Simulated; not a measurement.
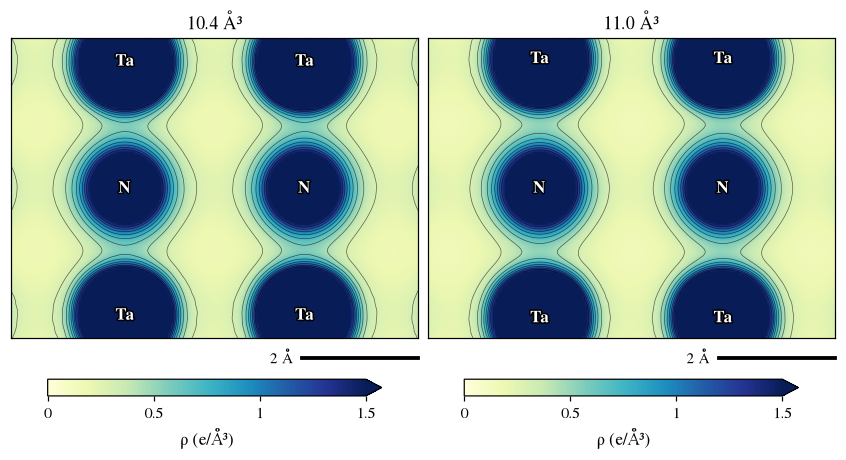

TaN. The valence pseudo-density of cells scaled evenly to different volumes (given per atom above each panel), on the (011̄) plane of each (indices in the axes of the cell below), at one length scale and on one colour scale.

A structure from a database of computed crystals, not necessarily the ambient phase.

Theory: Kohn-Sham DFT of a periodic cell, PBEsol, built-in PAW.

In a PAW calculation such maps are meaningful between the atoms, not at the nuclei.

The largest cell:

```
Ta N
1.0
     0.00000    2.22597    2.22597
     2.22597    0.00000    2.22597
     2.22597    2.22597    0.00000
Ta N
1 1
Direct
  0.50000 0.50000 0.50000
  0.00000 0.00000 0.00000
```

| volume (Å³/atom) | Ta–N contact in the plane (Å) | ρ at its midpoint (e/Å³) | pressure (GPa) | 
| --- | --- | --- | --- |
| 10.38 | 2.181 | 0.566 | 3.1 | 
| 10.60 | 2.196 | ? | ? | 
| 11.03 | 2.226 | 0.516 | −16.6 | 

Q: Estimate the missing row, and compare with the calculation.

A: Over the known rows ln ρ falls by 2.06 per Å of Ta–N distance (the line through the two), which gives 0.549 e/Å³ at 2.196 Å; the calculation gives 0.549 e/Å³. For the pressure, a straight line in volume between the neighbouring rows gives −3.6 GPa; the calculation gives −4.2, lower because pressure rises ever faster on compression.

Timing: 3 timed runs behind this (PBEsol single point; inputs of 2 atoms) needed 2.9 s of wall time each, on one thread of Intel Xeon at 2.3 GHz. Launch command: `dft run input.yaml --threads 1 --pin off --max-ram 3584MiB --backend cpu --events-out ev --progress --plain --runs-dir out`. The hosts were shared, so the times are rough. The program was a development build.
